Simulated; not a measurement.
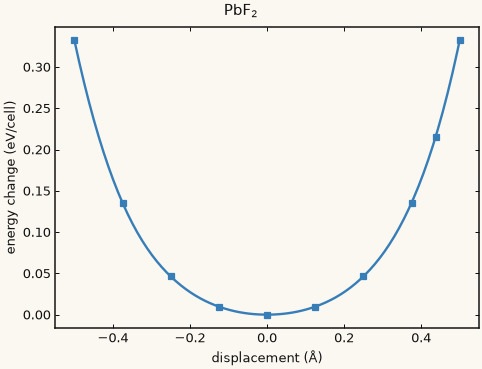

The figure shows the energy change against displacement for PbF₂, space group Fm-3m (No. 225).

Structure:
```yaml
crystal:
  lattice:
    - [0.00000, 2.96985, 2.96985]
    - [2.96985, 0.00000, 2.96985]
    - [2.96985, 2.96985, 0.00000]
  atoms:
    - { symbol: Pb, position: [0.00000, 0.00000, 0.00000] }
    - { symbol: F, position: [0.25000, 0.25000, 0.25000] }
    - { symbol: F, position: [0.75000, 0.75000, 0.75000] }
```

How it was computed, with an electronic-structure code: all atoms of one element of a crystal moved along a line, all else fixed, by plane-wave density functional theory with PAW datasets, free energies less that of the undisturbed cell, pressure positive in compression; scalar-relativistic. Level: r2SCAN, no spin polarisation.

wave cutoff 500 eV; k mesh 8×8×8; occupations Gaussian; smearing width 0.05 eV; k shift (0, 0, 0) (mesh steps); start as given; moved element Pb; direction (0.5774, −0.5774, −0.5774) (Cartesian unit vector).

The points at displacement −0.375, −0.125, 0.25 and 0.5 follow from computed ones by symmetry.

From this curve and the settings, what does the calculation give for the force along the direction (sum over moved atoms), pressure and gap on the k mesh at the same points?

The force along the direction (sum over moved atoms) falls from 2.24 eV/Å at displacement −0.5000 Å to −2.24 eV/Å at 0.5000 Å, and changes sign near 0.00 Å. The pressure goes from 6.143 GPa at displacement −0.5000 Å to 6.143 GPa at 0.5000 Å, not monotonically, with a low of −0.706 GPa at 0.0000 Å, and changes sign near −0.17 Å and 0.17 Å. The gap on the k mesh stays open and runs from 4.966 eV at displacement −0.5000 Å to 4.966 eV at 0.5000 Å, with its largest value, 4.970 eV, at 0.4375 Å, with its least value, 4.934 eV, at 0.0000 Å.

```tsv
displacement (Å)	force along the direction (sum over moved atoms) (eV/Å)	pressure (GPa)	gap on the k mesh (eV)
-0.5000	2.24	6.143	4.966
-0.3750	1.04	2.775	4.968
-0.2500	0.45	0.737	4.954
-0.1250	0.16	-0.359	4.940
0.0000	0.00	-0.706	4.934
0.1250	-0.16	-0.359	4.940
0.2500	-0.45	0.737	4.954
0.3750	-1.04	2.775	4.968
0.4375	-1.54	4.258	4.970
0.5000	-2.24	6.143	4.966
```

Keep in mind: reference crystal is not relaxed.

Cost: 6 of the runs behind this (r2SCAN single point; inputs of 3 atoms) took 4.9 to 18 s of wall time each (median 16 s), on one thread of Arm Neoverse V1 (where recorded). Launch command of the longest: `dft run input.yaml --threads 1 --pin off --max-ram 1228MiB --backend cpu --events-out ev --progress --plain --runs-dir out`. Some hosts were shared, so the times are rough. The program was a development build.
